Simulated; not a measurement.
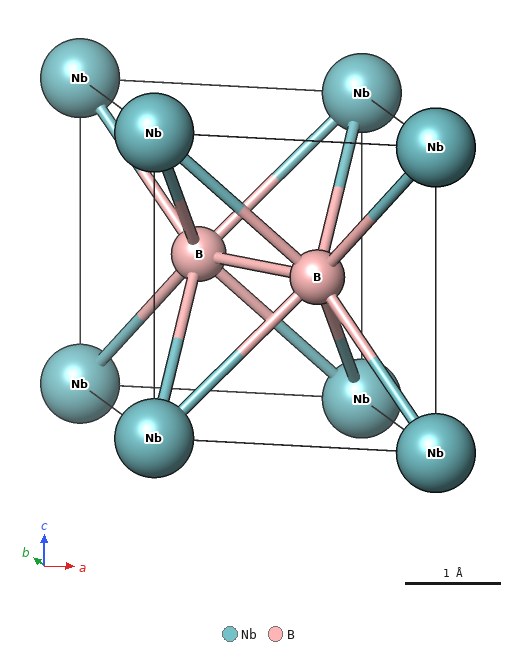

Normal modes of crystalline NbB$_{2}$, space group P6/mmm (No. 191), at the zone centre. Style: ball-and-stick. Shown: the cell of the calculation, slightly off an axis.

All numbers below come from DFT LDA, scalar-relativistic, plane waves, PAW. Settings: plane-wave cutoff 420 eV; k-point mesh 18 × 18 × 14; occupations fermi dirac; smearing width 0.15 eV; no spin polarisation.

The frequencies depend somewhat on the k-mesh and the smearing.

> Give the spectrum at this point.

The calculation's cell holds 3 atoms, so there are 6 optical modes, in 4 levels. The optical modes span E₁u + A₂u + B₁g + E₂g. No level is unstable.

```tsv
level	symmetry	frequency (cm⁻¹)	activity
1	E₁u	433	infrared-active
2	A₂u	493	infrared-active
3	B₁g	564	silent
4	E₂g	815	Raman-active
```

In this calculation the crystal has no gap, so free carriers would screen its infrared response.

The modes drawn as arrows (one member of each degenerate set):

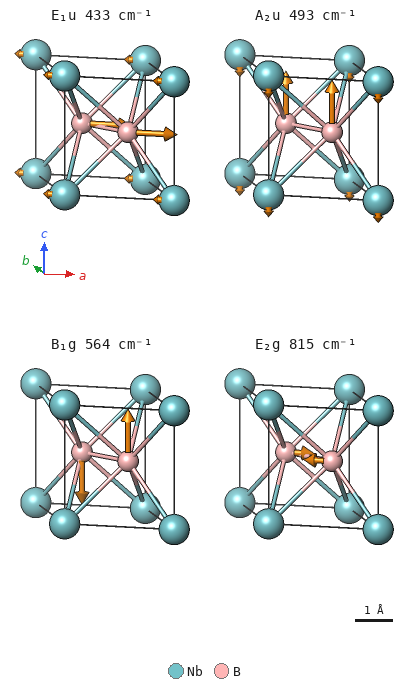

Run time: a run of the LDA phonon calculation behind this took 89 s (wall time) on one thread of Arm Neoverse V2, with a peak memory of 1.1 GiB. The command was `dft run input.yaml --threads 1 --pin off --max-ram 3072MiB --backend cpu --events-out ev --progress --plain --runs-dir out`. The host was shared, and the program was a development build.
